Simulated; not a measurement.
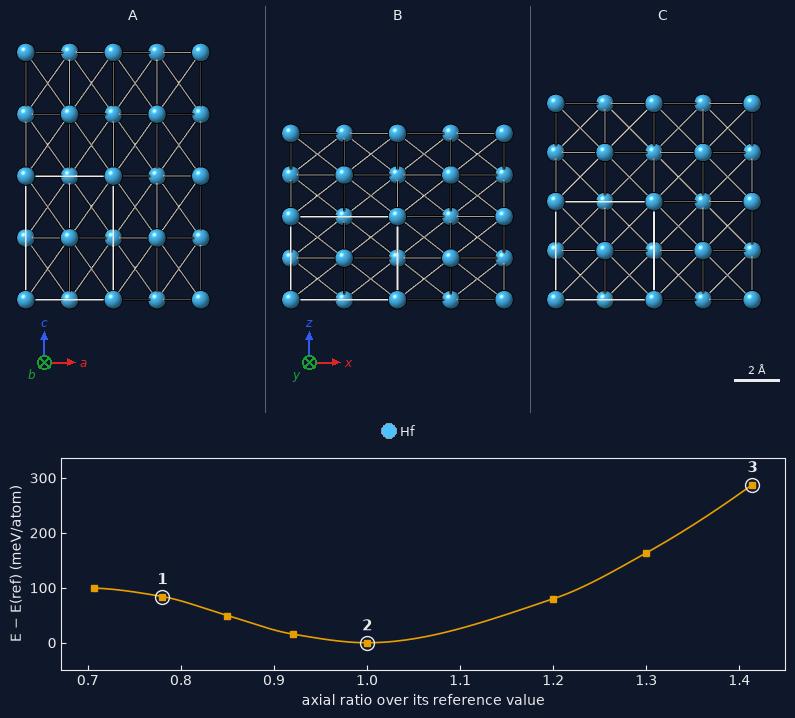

A scan of solid Hf (Fm-3m): the ratio of the cell's length along z to its lengths across, counted as 1 for the reference, is changed at fixed volume (a tetragonal or Bain path), with the atoms kept at their fractional coordinates. x, y and z are the Cartesian axes of the input. The frames are shuffled; the numbered points of the plot belong to them. A ball-and-stick model of the conventional cell (4 times the calculation's cell), repeated 2 × 2 × 2 with one cell outlined, seen along the b axis. Lengths and directions refer to the drawn axes.

Theory: DFT PBEsol, scalar-relativistic, plane waves, PAW. (plane-wave cutoff 420 eV; k-point mesh 20 × 20 × 20; occupations gaussian; smearing width 0.15 eV; no spin polarisation). Energies (free energies at the smearing named) are counted from the cell as listed in its source, which wasn't relaxed.

**Which frame belongs to which numbered point?**

Point 1 is frame B (the relative ratio 0.78, 84.1 meV/atom); 2 is frame C (the relative ratio 1.00, 0.0 meV/atom); 3 is frame A (the relative ratio 1.414, 287.9 meV/atom). Of the computed points the lowest is at the relative ratio 1.00, 0.0 meV/atom. The unrelaxed reference is under a pressure of −1.5 GPa. The distortion takes the space group from Fm-3m to I4/mmm, except for Im-3m at 0.707. At the relative ratio 1.414 the cell of the drawing goes a 4.440 → 3.956 Å, b 4.440 → 3.956 Å, c 4.440 → 5.593 Å.

Time and hardware: 8 of the runs behind this (PBEsol single point) took 3.7 to 18 s of wall time each (median 14 s), on one thread of Arm Neoverse V1 or Arm Neoverse V2. Launch command: `dft run input.yaml --threads 1 --pin off --max-ram 2560MiB --backend cpu --events-out ev --progress --plain --runs-dir out`. The hosts were shared with other jobs. The program was a development build.
